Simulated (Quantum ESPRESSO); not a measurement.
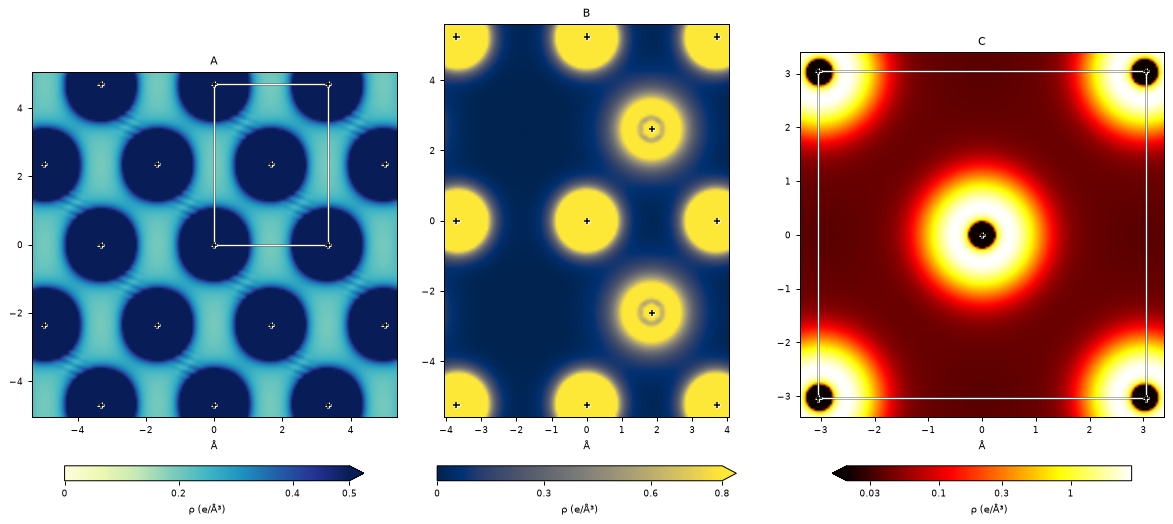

The valence charge density (pseudo) of 3 systems, each on a plane through atoms (crosses mark nuclei in the plane).

Method: Kohn-Sham DFT of a periodic cell, PBEsol, GBRV 1.5 PBEsol in Quantum ESPRESSO.

System 1: K2S, the (110) plane of the conventional cell. Space group Fm-3m; a cell that goes back to a database of computed crystals (as listed there, or changed since), not necessarily the ambient phase.

```
K S
1.0
     7.41388    0.00000    0.00000
     0.00000    7.41388    0.00000
     0.00000    0.00000    7.41388
K S
8 4
Direct
  0.25000 0.25000 0.25000
  0.75000 0.75000 0.25000
  0.75000 0.25000 0.75000
  0.25000 0.75000 0.75000
  0.75000 0.25000 0.25000
  0.25000 0.75000 0.25000
  0.25000 0.25000 0.75000
  0.75000 0.75000 0.75000
  0.00000 0.00000 0.00000
  0.50000 0.50000 0.00000
  0.50000 0.00000 0.50000
  0.00000 0.50000 0.50000
```

System 2: Nb, the (11̄0) plane of the conventional cell. Space group Im-3m; computed pressure about −8 GPa in this cell.

System 3: Sr, the (010) plane of the conventional cell. Space group Fm-3m.

Match each panel to its system.

Answer. Panel A is system 2, Nb: the plane holds Nb. Nb–Nb (2.88 Å): the density is about 0.29 e/Å³ at the midpoint. Panel B is system 1, K2S: the plane holds K and S. K–S (3.21 Å): the density is about 0.11 e/Å³ at the midpoint. Panel C is system 3, Sr: the plane holds Sr. Sr–Sr (4.30 Å): the density is about 0.04 e/Å³ at the midpoint.

Run times: 3 timed runs behind this (PBEsol single point) needed 6 to 31 s of wall time each, on 2 MPI ranks of Arm Neoverse V1 or Arm Neoverse V2. The hosts were shared, so the times are rough. Quantum ESPRESSO was version 7.5.
